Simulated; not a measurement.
SnH$_{8}$N$_{2}$Cl$_{6}$, 68 atoms, a = 9.92 Å, b = 9.92 Å, c = 9.92 Å, α = 90.00°, β = 90.00°, γ = 90.00°.

Space group Fm-3m; a structure from a database of computed crystals, not necessarily the ambient phase; started from the database structure prototype, which need not be the ambient phase; computed pressure about 3 GPa in this cell.

These are results of DFT, PBE, plane waves, PAW, not measurements.

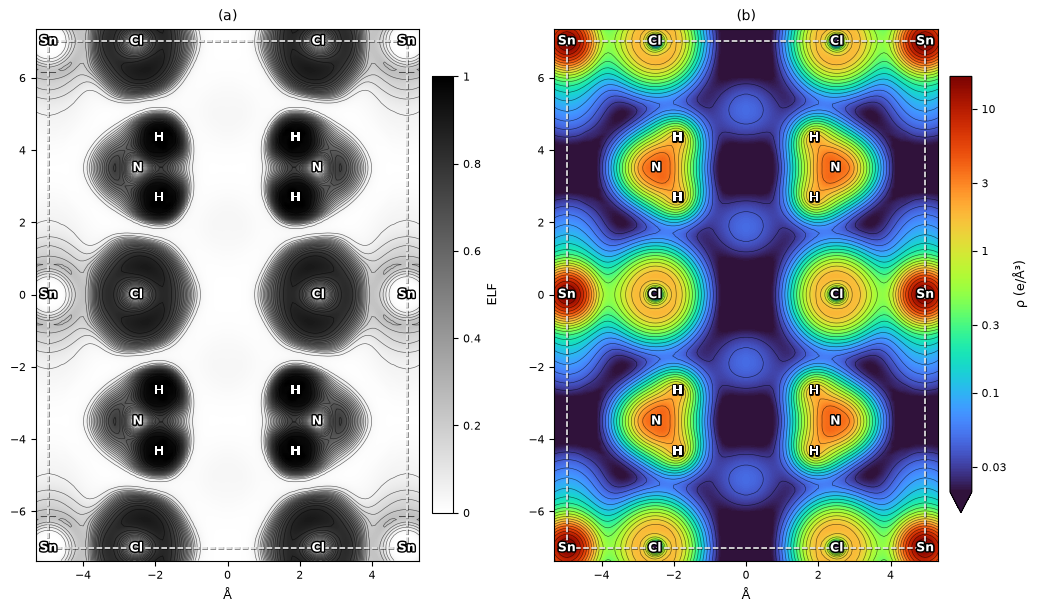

SnH$_{8}$N$_{2}$Cl$_{6}$. (a) ELF; (b) valence pseudo-density on the (110) plane of the conventional cell.

Core electrons are frozen (PAW), and the valence fields are smoothed inside the atomic spheres.

Question: Describe what can be read from this map.

Answer: Atoms in the plane: Sn, H, N and Cl.
N–H (1.03 Å): ρ at the midpoint is about 3 e/Å³; the ELF climbs to about 1 towards the hydrogen, as it does in any bond to H (an ordinary covalent bond to hydrogen).
Sn–Cl (2.44 Å): ρ at the midpoint is about 0.51 e/Å³; the ELF peaks at about 0.85 in the valence shell of Cl, 0.8 Å from its nucleus, and is about 0.45 at the midpoint.
Between the atoms the lowest density in this plane is 0.006 e/Å³.
The ELF also peaks beside Cl, away from the bonds: lone-pair regions.

Question: Does the calculation give a band gap?

Answer: It is gapped, with a Kohn–Sham gap of 2.3 eV on the k-point mesh, an upper bound to the gap of this method.

Run time: the PBE band structure behind this (17 atoms in its input) took 2 s on one NVIDIA H100 GPU, with 4 threads of AMD EPYC 7R13 (Zen 3). The host was shared with other jobs. The program was a development build.
